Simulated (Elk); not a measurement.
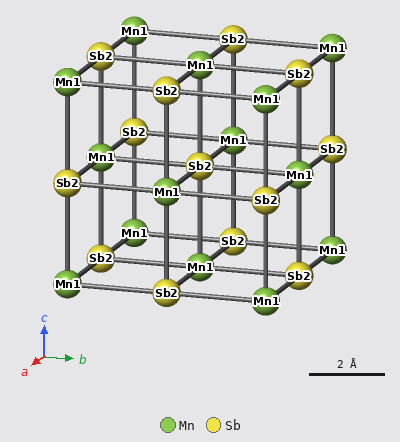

The structure (ball-and-stick view of the cell 4 times as large as that of the calculation, set on its symmetry axes, seen slightly off an axis; atoms are numbered from 1 in the order of the input). Near neighbours in the crystal (not all of them lie inside the picture): Mn has 6 Sb at 2.80 Å; Sb has 6 Mn at 2.80 Å.

**Optical-spectrum calculation of MnSb (part 1 of 2)**

The run: optical-spectrum calculation of MnSb (2 atoms in the cell). Method and program: DFT, LDA (Perdew-Wang), all-electron APW+lo, Dirac cores, scalar-relativistic bands with second-variational spin-orbit coupling (Elk 11.2.3 (patched build)).

The structure derives from a Materials Project entry. It belongs to a series of runs on one base structure; here: spin-orbit coupling with moments along z; Kerr spectrum broadened by 0.4 eV, Elk.

Input (elk.in):
```
tasks
  0
  15

xctype
  3

rgkmax
  7.5

gmaxvr
  14.0

lmaxapw
  9

lmaxo
  7

lmaxi
  2

nrmtscf
  1.5

nempty
  14

epspot
  1e-06

epsengy
  1e-05

maxscl
  160

lradstp
  4

swidth
  0.0029399

reducebf
  0.5

spinpol
  .true.

cmagz
  .true.

spinorb
  .true.

sppath
  './'

avec
  0.00000000000 5.28181475395 5.28181475395
  5.28181475395 0.00000000000 5.28181475395
  5.28181475395 5.28181475395 0.00000000000

atoms
  2
  'Mn.in'
  1
  0.000000000000 0.000000000000 0.000000000000   0.00000 0.00000 -0.50000
  'Sb.in'
  1
  0.500000000000 0.500000000000 0.500000000000   0.00000 0.00000 0.00000

ngridk
  10 10 10

wplot
  90 100 1
  0 0.33
```

Species file Mn.in:
```
 'Mn'                                       : spsymb
 'manganese'                                : spname
  -25.0000                                  : spzn
   100145.9370                              : spmass
  0.400000E-06    2.3400    42.5036    500    : rminsp, rmt, rmaxsp, nrmt
  10                                        : nstsp
   1   0   1   2.00000  T                   : nsp, lsp, ksp, occsp, spcore
   2   0   1   2.00000  T
   2   1   1   2.00000  T
   2   1   2   4.00000  T
   3   0   1   2.00000  F
   3   1   1   2.00000  F
   3   1   2   4.00000  F
   3   2   2   3.00000  F
   3   2   3   2.00000  F
   4   0   1   2.00000  F
   1                                        : apword
    0.1500   0  F                           : apwe0, apwdm, apwve
   0                                        : nlx
   6                                        : nlorb
   0   2                                    : lorbl, lorbord
    0.1500   0  F                           : lorbe0, lorbdm, lorbve
    0.1500   1  F
   1   2                                    : lorbl, lorbord
    0.1500   0  F                           : lorbe0, lorbdm, lorbve
    0.1500   1  F
   2   2                                    : lorbl, lorbord
    0.1500   0  F                           : lorbe0, lorbdm, lorbve
    0.1500   1  F
   0   2                                    : lorbl, lorbord
    0.1500   0  F                           : lorbe0, lorbdm, lorbve
   -3.1372   0  T
   1   2                                    : lorbl, lorbord
    0.1500   0  F                           : lorbe0, lorbdm, lorbve
   -1.9857   0  T
   2   2                                    : lorbl, lorbord
    0.1500   0  F                           : lorbe0, lorbdm, lorbve
   -0.2553   0  T
```

Species file Sb.in:
```
 'Sb'                                       : spsymb
 'antimony'                                 : spname
  -51.0000                                  : spzn
   221954.9021                              : spmass
  0.280056E-06    2.5300    44.3358    600    : rminsp, rmt, rmaxsp, nrmt
  17                                        : nstsp
   1   0   1   2.00000  T                   : nsp, lsp, ksp, occsp, spcore
   2   0   1   2.00000  T
   2   1   1   2.00000  T
   2   1   2   4.00000  T
   3   0   1   2.00000  T
   3   1   1   2.00000  T
   3   1   2   4.00000  T
   3   2   2   4.00000  T
   3   2   3   6.00000  T
   4   0   1   2.00000  T
   4   1   1   2.00000  T
   4   1   2   4.00000  T
   4   2   2   4.00000  F
   4   2   3   6.00000  F
   5   0   1   2.00000  F
   5   1   1   1.00000  F
   5   1   2   2.00000  F
   1                                        : apword
    0.1500   0  F                           : apwe0, apwdm, apwve
   0                                        : nlx
   5                                        : nlorb
   0   2                                    : lorbl, lorbord
    0.1500   0  F                           : lorbe0, lorbdm, lorbve
    0.1500   1  F
   1   2                                    : lorbl, lorbord
    0.1500   0  F                           : lorbe0, lorbdm, lorbve
    0.1500   1  F
   2   2                                    : lorbl, lorbord
    0.1500   0  F                           : lorbe0, lorbdm, lorbve
    0.1500   1  F
   2   2                                    : lorbl, lorbord
    0.1500   0  F                           : lorbe0, lorbdm, lorbve
   -1.2137   0  T
   0   2                                    : lorbl, lorbord
    0.1500   0  F                           : lorbe0, lorbdm, lorbve
   -0.4804   0  T
```

Machine: 2 threads of Arm Neoverse V1, 24 GiB of memory available, shared host.

Command:
```bash
OMP_NUM_THREADS=2 elk
```

Standard output:
```
┌─────────────────────────────────┐
│ Elk code version 11.2.3 started │
└─────────────────────────────────┘

┌──────────────────┐
│ Current task : 0 │
└──────────────────┘

Warning(chksvso): spin-orbit splittings by the second variation are low, by 9 per cent in xenon's
 p shell and 22 in radon's: local-orbitals by j (lorbdm 7 and 8, zora) mend levels alone

Warning(gndstate): core states of species 2 leak from the muffin-tin :   0.1164933347E-02

┌───────────────────┐
│ Current task : 15 │
└───────────────────┘

Warning(chksvso): spin-orbit splittings by the second variation are low, by 9 per cent in xenon's
 p shell and 22 in radon's: local-orbitals by j (lorbdm 7 and 8, zora) mend levels alone

Info(writelsj):
 muffin-tin L, S and J expectation values written to LSJ.OUT

┌──────────────────┐
│ Elk code stopped │
└──────────────────┘
--- run 2 ---

┌─────────────────────────────────┐
│ Elk code version 11.2.3 started │
└─────────────────────────────────┘

┌──────────────────┐
│ Current task : 1 │
└──────────────────┘

Warning(chksvso): spin-orbit splittings by the second variation are low, by 9 per cent in xenon's
 p shell and 22 in radon's: local-orbitals by j (lorbdm 7 and 8, zora) mend levels alone

Warning(gndstate): core states of species 2 leak from the muffin-tin :   0.1165011002E-02

┌───────────────────┐
│ Current task : 15 │
└───────────────────┘

Warning(chksvso): spin-orbit splittings by the second variation are low, by 9 per cent in xenon's
 p shell and 22 in radon's: local-orbitals by j (lorbdm 7 and 8, zora) mend levels alone

Info(writelsj):
 muffin-tin L, S and J expectation values written to LSJ.OUT

┌────────────────────┐
│ Current task : 120 │
└────────────────────┘

Warning(chksvso): spin-orbit splittings by the second variation are low, by 9 per cent in xenon's
 p shell and 22 in radon's: local-orbitals by j (lorbdm 7 and 8, zora) mend levels alone

Info(writepmat):
 momentum matrix elements written to file PMAT.OUT

┌──────────────────┐
│ Elk code stopped │
└──────────────────┘
--- run 3 ---

┌─────────────────────────────────┐
│ Elk code version 11.2.3 started │
└─────────────────────────────────┘

┌────────────────────┐
│ Current task : 122 │
└────────────────────┘

Warning(chksvso): spin-orbit splittings by the second variation are low, by 9 per cent in xenon's
 p shell and 22 in radon's: local-orbitals by j (lorbdm 7 and 8, zora) mend levels alone

Info(dielectric):
 dielectric tensor written to EPSILON_ij.OUT
 optical conductivity written to SIGMA_ij.OUT
 plasma frequency written to PLASMA_ij.OUT
 for components
  i = 1, j = 1
  i = 1, j = 2

Info(moke):
 complex Kerr angle in degrees written to KERR.OUT

┌──────────────────┐
│ Elk code stopped │
└──────────────────┘
```

INFO.OUT (set-up, first and last loops):
```
┌─────────────────────────┐
│ Elk code version 11.2.3 │
└─────────────────────────┘

All units are atomic (Hartree, Bohr, etc.)

┌──────────────────────────────────────────┐
│ Ground-state run resuming from STATE.OUT │
└──────────────────────────────────────────┘

Lattice vectors :
   0.000000000       5.281814754       5.281814754
   5.281814754       0.000000000       5.281814754
   5.281814754       5.281814754       0.000000000

Reciprocal lattice vectors :
 -0.5947941759      0.5947941759      0.5947941759
  0.5947941759     -0.5947941759      0.5947941759
  0.5947941759      0.5947941759     -0.5947941759

Unit cell volume      :    294.6995630
Brillouin zone volume :   0.8417053997

Muffin-tin inner radius fraction :   0.1000000000E-01

Nuclei treated as point charges

Species : 1 (Mn)
 parameters loaded from : Mn.in
 name : manganese
 nuclear charge    :   -25.00000000
 electronic charge :    25.00000000
 atomic mass :    100145.9370
 muffin-tin radius :    2.340000000
 number of radial points in muffin-tin :    749
 inner part over the whole radius :   0.9885488982E-02
 number on inner part of muffin-tin    :    533
 approximate nuclear radius :   0.7074591925E-04
 number of mesh points to nuclear radius :    262
 atomic positions (lattice), magnetic fields (Cartesian) :
  1 :   0.00000000  0.00000000  0.00000000    0.00000000  0.00000000  0.00000000

Species : 2 (Sb)
 parameters loaded from : Sb.in
 name : antimony
 nuclear charge    :   -51.00000000
 electronic charge :    51.00000000
 atomic mass :    221954.9021
 muffin-tin radius :    2.530000000
 number of radial points in muffin-tin :    897
 inner part over the whole radius :   0.9865845492E-02
 number on inner part of muffin-tin    :    645
 approximate nuclear radius :   0.8886795689E-04
 number of mesh points to nuclear radius :    337
 atomic positions (lattice), magnetic fields (Cartesian) :
  1 :   0.50000000  0.50000000  0.50000000    0.00000000  0.00000000  0.00000000

Total number of atoms per unit cell :    2
Total muffin-tin volume :    121.5049956
 ratio of muffin-tin to unit cell volume :   0.4123012414

Spin treatment :
 spin-polarised
 spin-orbit coupling
 global magnetic field (Cartesian) :    0.000000000       0.000000000       0.000000000
 collinear magnetisation in z-direction

Number of Bravais lattice symmetries :   48
Number of crystal symmetries         :    8
Crystal has inversion symmetry
Real symmetric eigensolver will be used

k-point grid :     16    16    16
k-point offset :    0.000000000       0.000000000       0.000000000
k-point set is reduced with full crystal symmetry group
Total number of k-points :      554

Muffin-tin radius times maximum |G+k| :    7.500000000
 using average radius
Maximum |G+k| for APW functions       :    3.080082136
Maximum (1/2)|G+k|²                   :    4.743452981
Maximum |G| for potential and density :    14.00000000
Constant for pseudocharge density :    9
 order of it for each species :   16  16
 order of it for pair densities of each species (exact exchange by exxq0 0: 17) :   10  12
Radial integration step length :    4

G-vector grid sizes :     35    35    35
Number of G-vectors :    13635

Maximum angular momentum used for
 APW functions            :    9
 outer part of muffin-tin :    7
 inner part of muffin-tin :    2

Total nuclear charge    :   -76.00000000
Total core charge       :    46.00000000
Total valence charge    :    30.00000000
Total excess charge     :    0.000000000
Total electronic charge :    76.00000000

Effective Wigner radius, rₛ :   0.9745985556

Number of empty states         :     28
Total number of valence states :     88
Total number of core states    :     46

Third-order local-orbitals added for an l without core states : T
Total number of local-orbitals :     38

Exchange-correlation functional :      3     0     0
 Perdew-Wang/Ceperley-Alder, Phys. Rev. B 45, 13244 (1992)
 gradient requirement :    0
 local density approximation (LDA)

Smearing type :    3
 Fermi-Dirac
Smearing width :   0.2939900000E-02
Effective electronic temperature (K) :    928.3469954

Mixing type :    3
 Broyden mixing, J. Phys. A: Math. Gen. 17, L317 (1984)

Potential read in from STATE.OUT

┌──────────────────────────────┐
│ Self-consistent loop started │
└──────────────────────────────┘

┌─────────────────┐
│ Loop number : 1 │
└─────────────────┘

Energies :
 Fermi                       :     0.24840356600350
 sum of occupied eigenvalues :     -4594.5038468584
 electron kinetic            :      8004.1709089651
 core electron kinetic       :      7736.6761926685
 Coulomb                     :     -15423.472184526
 Coulomb potential           :     -12313.165793949
 nuclear-nuclear             :     -831.60735111371
 electron-nuclear            :     -16889.232359876
 Hartree                     :      2297.3675264643
 Madelung                    :     -9266.8892875508
 xc potential                :     -285.27939502825
 xc effective B-field        :    -0.23016966492322
 external B-field            :      0.0000000000000
 exchange                    :     -208.39746169418
 correlation                 :     -6.9906982055832
 electron entropic           :    -0.93028521993869E-03
 total energy                :     -7634.6903657454
 (external B-field energy excluded from total)
```

Timing: the Elk run behind this (2 atoms in its input) took 7 min of wall time on 2 threads of Arm Neoverse V1. The machine was shared, so the time is rough.
